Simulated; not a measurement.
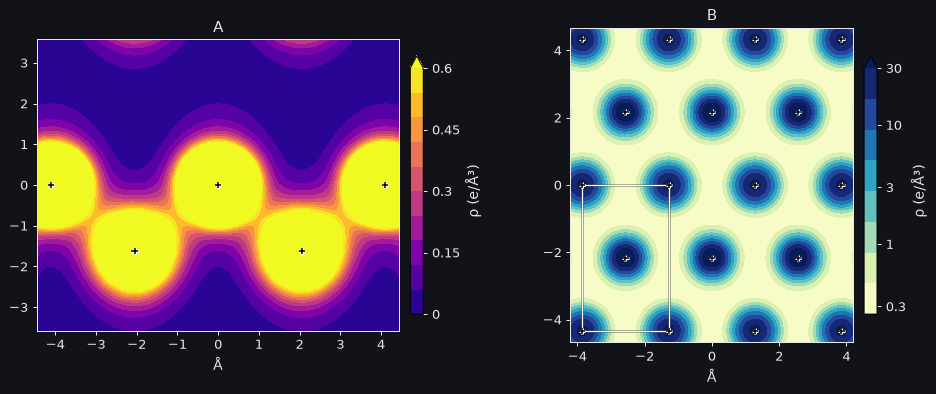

The valence pseudo-density of 2 systems, each on a plane through atoms (crosses mark nuclei in the plane).

Level of theory: DFT PBEsol, scalar-relativistic, plane waves, PAW.

System 1: HgTe, the (010) plane of the conventional cell. Space group I-4m2; changed on purpose from its base cell (strain -0.1000 x Voigt [1, 1, 0, 0, 0, 0], atoms carried along); computed pressure about 18 GPa in this cell.

```
Hg Te
1.0
     2.90115    2.90115    0.00000
    -2.90115    2.90115    0.00000
     0.00000    0.00000    6.44700
Hg Te
2 2
Direct
  0.00000 0.00000 0.00000
  0.50000 0.50000 0.50000
  0.00000 0.50000 0.25000
  0.50000 0.00000 0.75000
```

System 2: FeNi, the (011̄) plane of the conventional cell. Space group P4/mmm; computed pressure about −11 GPa in this cell; spin-polarised.

Which map belongs to which system?

Panel A is system 1, HgTe: the plane holds Hg and Te. Hg–Te (2.61 Å): ρ is about 0.52 e/Å³ halfway. Panel B is system 2, FeNi: the plane holds Fe and Ni. Fe–Ni (2.52 Å): the density is about 0.32 e/Å³ at the midpoint.

Of two timed runs behind this (PBEsol single point; inputs of 2 atoms), the shorter took 37 s of wall time and the longer 51 s, on one thread of Arm Neoverse V1 or Arm Neoverse V2. The hosts were shared, so the times are rough. The program was a development build.
